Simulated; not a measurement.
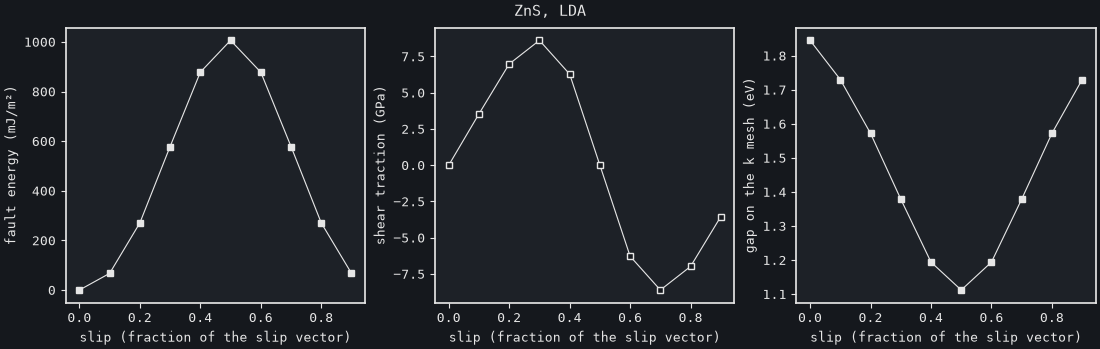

The picture above shows the fault energy, shear traction and gap on the k mesh against slip for ZnS, space group F-43m (No. 216).

Starting cell:
```yaml
crystal:
  lattice:
    - [2.70465, -2.70465, 0.00000]
    - [2.70465, 0.00000, -2.70465]
    - [5.40930, 5.40930, 5.40930]
  atoms:
    - { symbol: Zn, position: [0.66667, 0.66667, 0.12503] }
    - { symbol: Zn, position: [0.00000, 0.00000, 0.79170] }
    - { symbol: Zn, position: [0.33333, 0.33333, 0.45837] }
    - { symbol: S, position: [0.66667, 0.66667, 0.87503] }
    - { symbol: S, position: [0.00000, 0.00000, 0.54170] }
    - { symbol: S, position: [0.33333, 0.33333, 0.20837] }
```

Calculation: rigid slide of a crystal across a plane by tilting cell vector c, one fault a cell, unrelaxed, by plane-wave density functional theory with PAW datasets, free energies less that of the undisturbed cell; scalar-relativistic. Level: LDA, no spin polarisation.

wave cutoff 420 eV; k mesh 8×8×3; occupations Gaussian; smearing width 0.05 eV; k shift (0, 0, 0) (mesh steps); start as given; height of the cut 0 (fraction of cell vector c); slip vector (1, 0) (multiples of cell vectors a and b).

The points at slip 0.6, 0.7, 0.8 and 0.9 follow from computed ones by symmetry.

> How high is the barrier to slip, and is there a metastable fault?

The highest fault energy among the points, the barrier to rigid slip along this vector, is 1010 mJ/m² at slip 0.5; no local minimum, hence no metastable fault, shows among the points.

> What does the shear traction do across the range?

It goes from 0.00 GPa at slip 0.0 to −3.54 GPa at 0.9, not monotonically, with a high of 8.61 GPa at 0.3 and a low of −8.61 GPa at 0.7.

Caveats: odd k mesh can miss points on the zone edge; reference crystal is not relaxed.

Timing: 6 of the runs behind this (LDA single point; inputs of 6 atoms) took 1.7 to 8.1 s of wall time each (median 6.3 s), on 2 threads of AMD EPYC 9R45 (Zen 5). Launch command: `dft run input.yaml --threads 2 --pin off --max-ram 5120MiB --backend cpu --events-out ev --progress --plain --runs-dir out`. The hosts were shared, and the program was a development build.
